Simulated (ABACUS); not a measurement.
System: CsCl-type CsAu, space group Pm-3m, 2 atoms in the cell.

```
Au Cs
1.0
     4.25800    0.00000    0.00000
     0.00000    4.25800    0.00000
     0.00000    0.00000    4.25800
Au Cs
1 1
Direct
  0.00000 0.00000 0.00000
  0.50000 0.50000 0.50000
```

Level of theory: r2SCAN, SG15 ONCV 1.2 PBE, no spin polarisation, no spin-orbit coupling, 1197 eV cutoff, Fermi-Dirac smearing of 0.05 eV; code ABACUS 3.10.1.

What does the calculation give for the electronic structure? The path is Γ–X–M–Γ–R–X|M–R.

The bands leave a gap. The gap along this path is 1.39 eV and indirect, from the valence-band top at R to the conduction-band bottom at X; the smallest direct gap is 1.96 eV, at R. The top valence level at R is a single band, not degenerate (spin aside). The top valence band spans 2.0 eV and the lowest conduction band 3.1 eV. The direct gaps are 6.50 eV at Γ, 5.09 eV at M and 1.96 eV at R.

The density is read from an earlier self-consistent run, whose mesh may be coarse. The potentials were made for another functional. Spin-orbit coupling is left out, which matters for Au and Cs. LDA, GGA and most meta-GGA functionals understate gaps.

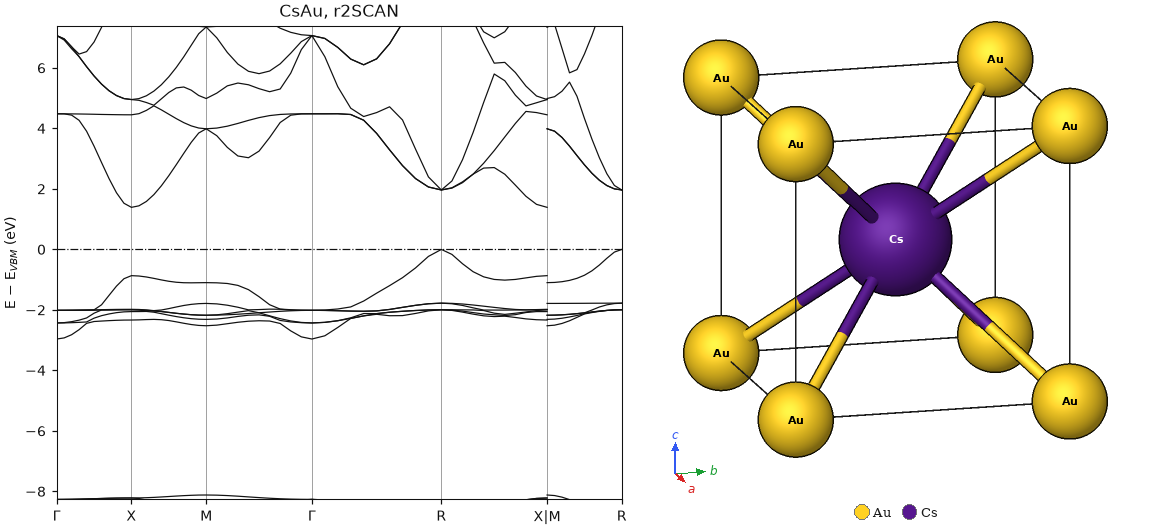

Band structure, beside the structure. Energies are counted from the top of the valence band.

Time and hardware: a run of the ABACUS calculation behind this (2 atoms in its input, one SCF iteration) took 94 s of wall time on 4 MPI ranks of Intel Xeon Platinum 8259CL (Skylake/Cascade Lake). Launch command: `OMP_NUM_THREADS=1 mpirun -np 4 abacus > log`. The host was shared with other jobs.
